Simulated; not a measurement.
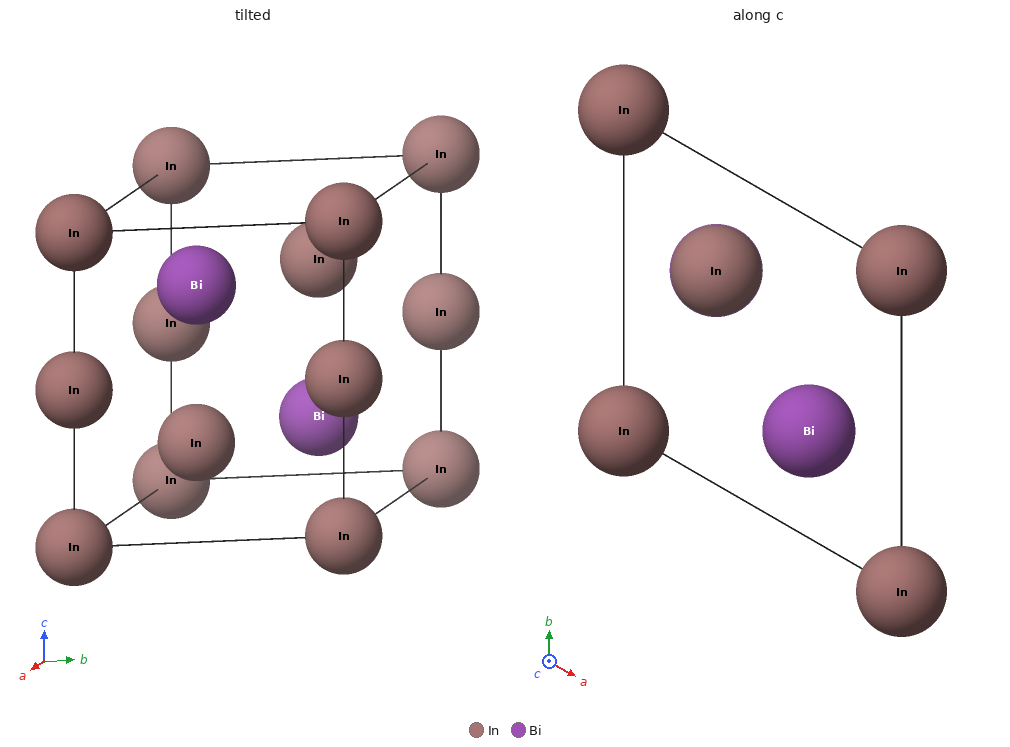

Shown here is a spheres-only view of the crystal, taken slightly off an axis and along the c axis. The parallelepiped is the conventional unit cell.

> Which compound is drawn?

In$_{2}$Bi. The cell holds 4 In, 2 Bi, counting shared atoms by their share.

> Name the space group.

P6_3/mmc (No. 194), with In on 2a, In on 2d and Bi on 2c.

> To which structure type does it belong?

Ni₂In type.

It goes back to a structure as deposited in the Crystallography Open Database. Earlier steps of the study may have refined or changed the cell and positions. The program was used for an electronic-structure calculation on it.

Cost: the run behind this (6 atoms in its input) took 2.7 min (wall time) on 2 threads (processor not recorded). The program was a development build.
